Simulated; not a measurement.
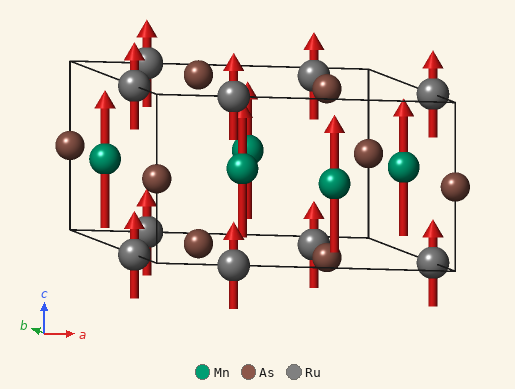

A spheres-only picture of a crystal structure, seen slightly off an axis. The simulation cell is outlined; an atom on or near a face, edge or corner is repeated at each equivalent position. Arrows are the site magnetic moments above 0.25 μB (those induced on non-metal atoms are left out); longer means larger, and red and blue are up and down (without spin-orbit coupling the axis itself is arbitrary).

This is the state reached for MnAsRu. Results below were computed with an electronic-structure code, DFT PBE, scalar-relativistic, plane waves, PAW; the settings were E_cut = 420 eV, Brillouin-zone sampling on a 6×6×10 mesh, Gaussian smearing of 0.1 eV, collinear spins.

Which kind of magnetic order is this?

Answer. Ferromagnetic (within this cell). Site moments: 3 Mn +3.6 μB and 3 Ru +0.3 μB. The net spin moment of the whole cell is 12.0 μB, including what lies between the atoms and on sites without an arrow.

Provenance: a structure as deposited in the Crystallography Open Database. Atoms and cell were optimised with DFT PBE, scalar-relativistic, plane waves, PAW.

Timing: the PBE cell relaxation behind this (9 atoms in its input) needed 13 min (wall time) on one thread of Arm Neoverse V2, with a peak memory of 0.98 GiB. Launch command: `dft run input.yaml --threads 1 --pin off --max-ram 2560MiB --backend cpu --events-out ev --progress --plain --runs-dir out`. The host was shared, so the time is rough. The program was a development build.
